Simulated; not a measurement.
## MoS2: a changed input and its effect

System: MoS2 (3 atoms in the cell).
Method of run A: DFT PBE, scalar-relativistic, plane waves, PAW, no spin polarisation.

The structure derives from a Materials Project entry. Text and figures count atoms from 1; the logs count them from 0 in places.

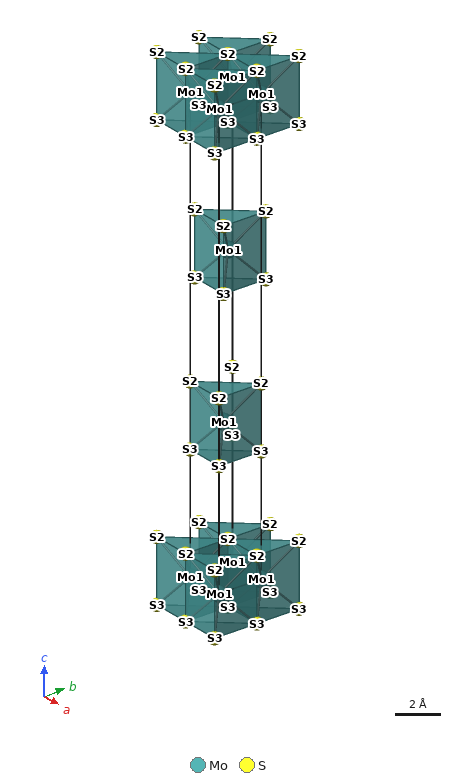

Fig. 1: The structure as given in the input (polyhedral view of the cell 3 times as large as that of the calculation, set on its symmetry axes, seen slightly off an axis; polyhedra are completed across the faces of the cell; atoms are numbered from 1 in the order of the input). An atom can appear more than once, as a periodic image.

### Input, run A
```yaml
crystal:
  lattice:
    - [1.5925883283, 0.9194813, 7.4383330255]
    - [-1.5925883283, 0.9194813, 7.4383330255]
    - [0.0, -1.8389626001, 7.4383330255]
  atoms:
    - { symbol: Mo, position: [0.9997777634, 0.9997777634, 0.9997777634] }
    - { symbol: S, position: [0.4031330748, 0.4031330748, 0.4031330748] }
    - { symbol: S, position: [0.2630901617, 0.2630901617, 0.2630901617] }
basis:
  ecutwfc: 420
kpoints:
  mp_grid: { grid: [12, 12, 12] }
hamiltonian:
  xc: pbe
scf:
  occupations: { method: gaussian, width: 0.02 }
output:
  forces: true
  stress: true
  eigenvalues: true
relax:
  adjacent_minimum: "off"
  f_tol: 0.005
  max_steps: 80
  cell: { stress_tol: 0.05 }
```

Command:
```bash
dft run input.yaml --threads 4 --pin off --max-ram 10240MiB --backend cpu --events-out ev --progress --plain --runs-dir out
```

Hardware: 4 threads of Arm Neoverse N1, 24 GiB of memory available, shared host.

### Output, shortened to warnings, some set-up lines, iterations and results (run A)
```
Basis set: ecut = 420 eV, 1291 PW (Γ), FFT grids on a1−a3, a2−a3, a3, exchange–correlation on 48×48×108 points (8 copies of the dense FFT grid, shifted against one another)
Symmetry: 6 space group operations
k-points: 189 of 1728 (time reversal used)
Initial density: superposition of atomic densities (neutral atoms: chi_scale 0, normalization atom), corrected by the library's trained network
[...]
SCF iter   1: F=—  HF=-6762.813551 eV  |F-HF|=—  |Δ(HF+E_count)|=         —  Δρ=4.90e-3  dr2=5.15e-3  ethr=1.77e-3  ⟨swp⟩=6.5  Hψ=18293  notcnv=0
SCF iter   2: F=—  HF=-6762.819319 eV  |F-HF|=—  |Δ(HF+E_count)|=   5.77e-3  Δρ=3.24e-3  dr2=8.89e-3  ethr=1.98e-5  ⟨swp⟩=2.6  Hψ=7613  notcnv=0
SCF iter   3: F=—  HF=-6762.820371 eV  |F-HF|=—  |Δ(HF+E_count)|=   1.05e-3  Δρ=2.61e-3  dr2=8.17e-3  ethr=1.98e-5  ⟨swp⟩=2.4  Hψ=5376  notcnv=0
SCF iter   4: F=—  HF=-6762.819962 eV  |F-HF|=—  |Δ(HF+E_count)|=   4.09e-4  Δρ=1.33e-3  dr2=4.98e-4  ethr=1.98e-5  ⟨swp⟩=2.1  Hψ=4405  notcnv=0
SCF iter   5: F=—  HF=-6762.820530 eV  |F-HF|=—  |Δ(HF+E_count)|=   5.68e-4  Δρ=1.92e-4  dr2=1.17e-5  ethr=1.92e-6  ⟨swp⟩=2.0  Hψ=4777  notcnv=0
[... 8 lines ...]
SCF iter   4: F=—  HF=-6762.820493 eV  |F-HF|=—  |Δ(HF+E_count)|=  6.63e-10  Δρ=1.30e-6  dr2=8.30e-10  ethr=6.68e-11  ⟨swp⟩=2.0  Hψ=3768  notcnv=0
SCF iter   5: F=—  HF=-6762.820493 eV  |F-HF|=—  |Δ(HF+E_count)|=   1.57e-9  Δρ=9.26e-7  dr2=2.53e-9  ethr=3.19e-12  ⟨swp⟩=2.1  Hψ=5011  notcnv=0
SCF iter   6: F=-6762.820493 eV  HF=-6762.820493 eV  |F-HF|=2.73e-12  |Δ(HF+E_count)|=  2.60e-10  Δρ=1.23e-7  dr2=1.73e-11  ethr=1.00e-12  ⟨swp⟩=6.0  Hψ=18718  notcnv=0
SCF 2 converged in 6 iterations: F = -6762.820493 eV  dr2 = 1.73e-11
relax step   2: F+E_penalty+E_count = -6762.82049333 eV  Δ(F+E_penalty+E_count) = -4.588e-8 eV  max|allowed force component| = 7.007e-4 eV/Å  Δτ_max = 0.0000 Å  P = -0.002 …
basis re-selected at this cell: Δ(F+E_penalty+E_count) = -4.588e-8 eV, ΔP = +0.001 GPa vs the last step (what re-selecting the basis moved, of the pressure what is left beyond the Pulay correction that the steps carried, after the strain that the cell walked since its last selection, with what the …
SCF converged after 6 iterations
Free energy (F): -6762.820493 eV
Harris-Foulkes:  -6762.820493 eV  (|F-HF|=2.73e-12)
Internal energy: -6762.820493 eV  (E = F + TS)
E sigma→0 (E₀):  -6762.820493 eV
Fermi energy:    8.249102 eV
--- Per-component energies (eV) ---
  E_band       = -231.249946
  E_kinetic    = 654.894084
  E_local      = -2938.561842  (includes V_loc(G=0)·N_el)
  E_nonlocal   = 199.064645
  E_hartree    = 1205.489442
  E_xc         = -378.046431
  E_vxc        = -404.358048  (∫ρ·V_xc dr)
  E_paw        = -4401.470412  (= ΣΔE_a)
  E_vpaw       = -153.267775  (= ΣTr[D̂ρ^β])
  E_aug_tail   = 0.000043  (compensation charges beyond the density's cutoff)
  E_ewald      = -1104.190022
  E_smearing   = -0.000000  (= −TS)
  E_closure    = 0.000000  (closes the sum)
  Σ components = -6762.820493   (vs F -6762.820493, Δ=0.00e0)
--- Forces (eV/Å), atoms counted from 1 ---
  atom   1  Mo    -0.00000000    -0.00000000     0.00001882
  atom   2  S     -0.00000000    -0.00000000     0.00068042
  atom   3  S     -0.00000000     0.00000000    -0.00070139
  max |Σ_I F_I| component: 2.14e-6 eV/Å
--- Stress (GPa, compression-positive) ---
       -0.006843       0.000000       0.000000
        0.000000      -0.006843      -0.000000
        0.000000      -0.000000       0.006238
  P = ⅓ Tr σ = -0.0025 GPa (-0.025 kbar)
--- Relaxed structure (1 steps of the walk, 1 accepted, 1 SCFs on fresh bases) ---
  F+E_penalty+E_count = -6762.82049333 eV   max|allowed force component| = 7.007e-4 eV/Å   (the final SCF, on the basis selected at the relaxed cell)
  cell:  # Å, volume = 65.3542 Å³
    - [1.5925883282836086, 0.9194813000261299, 7.438333025502061]
    - [-1.5925883282836086, 0.9194813000261299, 7.438333025502061]
    - [0.0, -1.8389626001022608, 7.43833302549588]
  atoms:
    - { symbol: Mo, position: [0.9997777633999999, 0.9997777633999999, 0.9997777634] }
    - { symbol: S, position: [0.40313307480000005, 0.40313307480000005, 0.4031330748000001] }
    - { symbol: S, position: [0.2630901617, 0.2630901617, 0.2630901617] }
```

For run B the input was changed thus:
```diff
+  dispersion: d4
+  n_extra_bands: 1
```

Predict how the results change.

The total energies belong to different models, so their difference says nothing on which is more stable or more accurate. The gap on the mesh goes from 1.45 to 0.83 eV. The volume per atom goes from 21.78 to 17.38 Å³. The SCF takes 64 iterations over all geometry steps against 14. On the same kind of shared host run B took about 3.9 times as long.

### Output, shortened to warnings, some set-up lines, iterations and results (run B)
```
Basis set: ecut = 420 eV, 1291 PW (Γ), FFT grids on a1−a3, a2−a3, a3, exchange–correlation on 48×48×108 points (8 copies of the dense FFT grid, shifted against one another)
Symmetry: 6 space group operations
k-points: 189 of 1728 (time reversal used)
Initial density: superposition of atomic densities (neutral atoms: chi_scale 0, normalization atom), corrected by the library's trained network
[...]
SCF iter   1: F=—  HF=-6763.902952 eV  |F-HF|=—  |Δ(HF+E_count)|=         —  Δρ=4.90e-3  dr2=5.79e-3  ethr=1.77e-3  ⟨swp⟩=6.4  Hψ=15456  notcnv=0
SCF iter   2: F=—  HF=-6763.910387 eV  |F-HF|=—  |Δ(HF+E_count)|=   7.44e-3  Δρ=3.53e-3  dr2=1.36e-2  ethr=2.23e-5  ⟨swp⟩=2.9  Hψ=6779  notcnv=0
SCF iter   3: F=—  HF=-6763.910476 eV  |F-HF|=—  |Δ(HF+E_count)|=   8.93e-5  Δρ=2.59e-3  dr2=6.82e-3  ethr=2.23e-5  ⟨swp⟩=2.6  Hψ=4280  notcnv=0
SCF iter   4: F=—  HF=-6763.910847 eV  |F-HF|=—  |Δ(HF+E_count)|=   3.70e-4  Δρ=1.08e-3  dr2=1.11e-3  ethr=2.23e-5  ⟨swp⟩=2.3  Hψ=3815  notcnv=0
SCF iter   5: F=—  HF=-6763.910974 eV  |F-HF|=—  |Δ(HF+E_count)|=   1.27e-4  Δρ=2.64e-4  dr2=7.43e-5  ethr=4.27e-6  ⟨swp⟩=2.0  Hψ=3694  notcnv=0
[... 72 lines ...]
SCF iter   4: F=—  HF=-6764.049494 eV  |F-HF|=—  |Δ(HF+E_count)|=   5.28e-9  Δρ=3.60e-6  dr2=5.08e-9  ethr=1.29e-10  ⟨swp⟩=2.2  Hψ=4635  notcnv=0
SCF iter   5: F=—  HF=-6764.049494 eV  |F-HF|=—  |Δ(HF+E_count)|=  5.13e-10  Δρ=1.15e-6  dr2=1.28e-9  ethr=1.95e-11  ⟨swp⟩=2.0  Hψ=3862  notcnv=0
SCF iter   6: F=-6764.049494 eV  HF=-6764.049494 eV  |F-HF|=7.28e-12  |Δ(HF+E_count)|=  1.47e-10  Δρ=3.90e-7  dr2=2.73e-11  ethr=1.00e-12  ⟨swp⟩=5.6  Hψ=16188  notcnv=0
SCF 9 converged in 6 iterations: F = -6764.049494 eV  dr2 = 2.73e-11
relax step   9: F+E_penalty+E_count = -6764.04949370 eV  Δ(F+E_penalty+E_count) = +1.022e-3 eV  max|allowed force component| = 4.188e-4 eV/Å  Δτ_max = 0.0000 Å  P = -0.004 …
basis re-selected at this cell: Δ(F+E_penalty+E_count) = +1.022e-3 eV, ΔP = -0.001 GPa vs the last step (what re-selecting the basis moved, of the pressure what is left beyond the Pulay correction that the steps carried, after the strain that the cell walked since its last selection, with what the …
SCF converged after 6 iterations
Free energy (F): -6764.049494 eV
Harris-Foulkes:  -6764.049494 eV  (|F-HF|=7.28e-12)
Internal energy: -6764.049494 eV  (E = F + TS)
E sigma→0 (E₀):  -6764.049494 eV
Fermi energy:    11.859398 eV
--- Per-component energies (eV) ---
  E_band       = -145.021307
  E_kinetic    = 657.007428
  E_local      = -1881.609135  (includes V_loc(G=0)·N_el)
  E_nonlocal   = 199.277890
  E_hartree    = 719.663362
  E_xc         = -378.942709
  E_vxc        = -405.613810  (∫ρ·V_xc dr)
  E_paw        = -4401.585272  (= ΣΔE_a)
  E_vpaw       = -153.410595  (= ΣTr[D̂ρ^β])
  E_aug_tail   = 0.000039  (compensation charges beyond the density's cutoff)
  E_ewald      = -1676.553793
  E_disp       = -1.307304  (pairwise vdW)
  E_smearing   = -0.000000  (= −TS)
  E_closure    = 0.000000  (closes the sum)
  Σ components = -6764.049494   (vs F -6764.049494, Δ=0.00e0)
--- Forces (eV/Å), atoms counted from 1 ---
  atom   1  Mo     0.00000000     0.00000000    -0.00018919
  atom   2  S      0.00000000    -0.00000000     0.00041861
  atom   3  S      0.00000000     0.00000000    -0.00022987
  max |Σ_I F_I| component: 4.50e-7 eV/Å
--- Stress (GPa, compression-positive) ---
       -0.002419       0.000000      -0.000000
        0.000000      -0.002419       0.000000
       -0.000000       0.000000      -0.006187
  P = ⅓ Tr σ = -0.0037 GPa (-0.037 kbar)
--- Relaxed structure (8 steps of the walk, 8 accepted, 1 SCFs on fresh bases) ---
  F+E_penalty+E_count = -6764.04949370 eV   max|allowed force component| = 4.188e-4 eV/Å   (the final SCF, on the basis selected at the relaxed cell)
  cell:  # Å, volume = 52.1363 Å³
    - [1.5786023092686607, 0.9114064681860928, 6.039537917787918]
    - [-1.5786023092686607, 0.9114064681860928, 6.039537917787918]
    - [-5.3585597308859234e-17, -1.8228129364127836, 6.03953791778179]
[...]
```

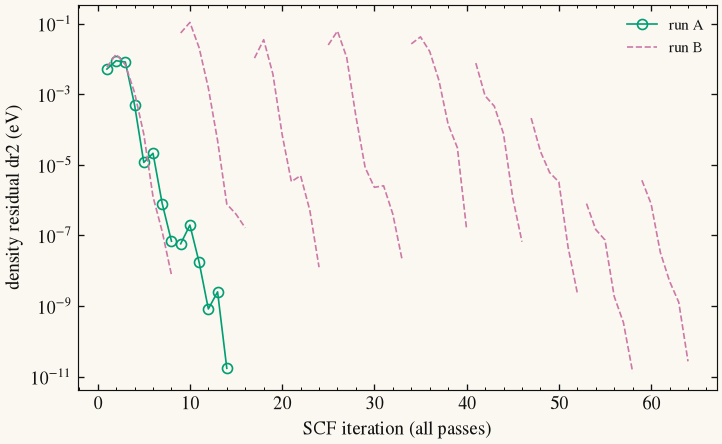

Fig. 2: Convergence of the two runs: density residual dr2 against the SCF iteration. A break in a curve parts two SCF passes. Run A takes 14 iterations in all, and run B takes 64.

### The two runs side by side

```csv
quantity,run A,run B
outcome,converged,converged
free energy per atom (eV),−2254.2735,−2254.6832
gap on the mesh (eV),1.45,0.83
pressure (GPa),0.00,0.00
volume per atom (Å³),21.78,17.38
largest force (eV/Å),0.001,0.000
SCF iterations,14,64
irreducible k-points,189,189
wall time (shared host),22 s,83 s
```
